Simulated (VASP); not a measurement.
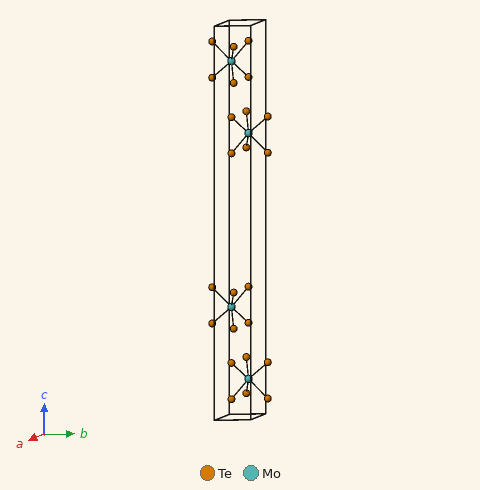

Te2Mo, space group P-3m1 (No. 164), a = 3.561 Å, b = 3.561 Å, c = 38.990 Å, α = 90.00°, β = 90.00°, γ = 120.00°

| site | Wyckoff | x | y | z |
| --- | --- | --- | --- | --- |
| Te1 | 2d | 0.3333 | 0.6667 | 0.3282 |
| Te2 | 2d | 0.3333 | 0.6667 | 0.9518 |
| Te3 | 2d | 0.6667 | 0.3333 | 0.1401 |
| Te4 | 2d | 0.6667 | 0.3333 | 0.7636 |
| Mo1 | 2d | 0.6667 | 0.3333 | 0.2823 |
| Mo2 | 2d | 0.6667 | 0.3333 | 0.9059 |

Source: a cell listed in the Materials Project, as set up for an electronic-structure calculation.

Q: Compute the Voronoi cell of each site (no radii): faces and volume.

A:
```tsv
site	faces above 1 % of the sphere	volume (Å³)	solid angle by neighbour (%)
Te1	9	83.36	Te 59 Mo 41
Te2	12	30.45	Te 59 Mo 41
Te3	12	30.43	Te 59 Mo 41
Te4	12	30.43	Te 59 Mo 41
Mo1	12	19.73	Te 83 Mo 17
Mo2	12	19.74	Te 83 Mo 17
```

Weighted by multiplicity the volumes add up to the cell volume, 428.3 Å³.

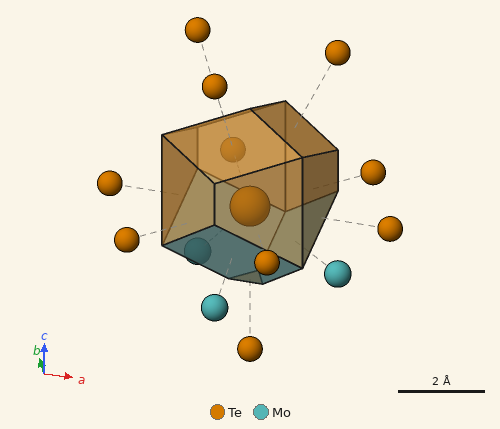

The computed Voronoi cell of Te4, with the neighbours that bound it.

The PBE single point behind this (12 atoms in its input) took 8.3 min (wall time) on one MPI rank of Intel Xeon 6975P-C (Granite Rapids). The command was `mpirun -np 1 vasp_std > vasp.out`. The host was shared, so the time is rough.
